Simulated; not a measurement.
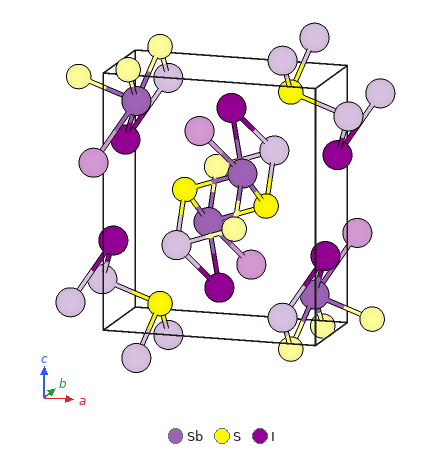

Structure drawing (ball-and-stick), viewed slightly off an axis. Lines trace the edges of the conventional unit cell. Neighbours across the faces are drawn wherever a bond reaches them, in fainter colours.

SbSI, space group Pnma (No. 62), a = 8.625 Å, b = 4.087 Å, c = 10.235 Å, α = 90.00°, β = 90.00°, γ = 90.00°. The model was built from a structure as deposited in the Crystallography Open Database. Earlier steps of the study may have refined or changed the cell and positions. It went into a calculation with the program.

This one geometry was computed with an electronic-structure code (DFT, plane waves, PAW) at five levels of theory: PBE, PBE0, r2SCAN, LDA and HSE06.

> Which level gives the highest pressure at this volume, and what does that say about its equilibrium volume?

Highest: PBE (1.8 GPa), which points to the largest equilibrium volume. Lowest, with the smallest volume: LDA (-2.0 GPa). Levels within 0.5 GPa of each other can't be told apart.

> How does the band gap change with the level of theory?

LDA: a gap of 1.50 eV, indirect; PBE: a gap of 1.62 eV, indirect; r2SCAN: a gap of 1.91 eV, indirect; HSE06: a gap of 2.28 eV, indirect; PBE0: a gap of 2.89 eV, indirect.

> Collect the results in a table.

| level | cutoff (eV) | k-mesh of the run's cell | gap (eV) | pressure (GPa) |
| --- | --- | --- | --- | --- |
| PBE | 420 | 4×6×4 | 1.62 | 1.8 |
| PBE0 | 420 | 2×4×2 | 2.89 | 0.0 |
| r2SCAN | 500 | 4×6×4 | 1.91 | 0.9 |
| LDA | 420 | 4×6×4 | 1.50 | -2.0 |
| HSE06 | 420 | 2×4×2 | 2.28 | 0.1 |

Gaps are taken on the k-mesh, the band path or extra points of each run.

Wall-clock times with 12 atoms in the input: LDA single point, 20 s; PBE band structure, 39 s; r2SCAN single point, 41 s; HSE06 single point, 6.4 min; PBE0 single point, 6.5 min. They ran on 4 threads of Arm Neoverse V2. Launch command: `dft run input.yaml --threads 4 --pin off --max-ram 7372MiB --backend cpu --events-out ev --progress --plain --runs-dir out`. This isn't a like-for-like benchmark. The hosts were shared, so the times are rough. The program was a development build.
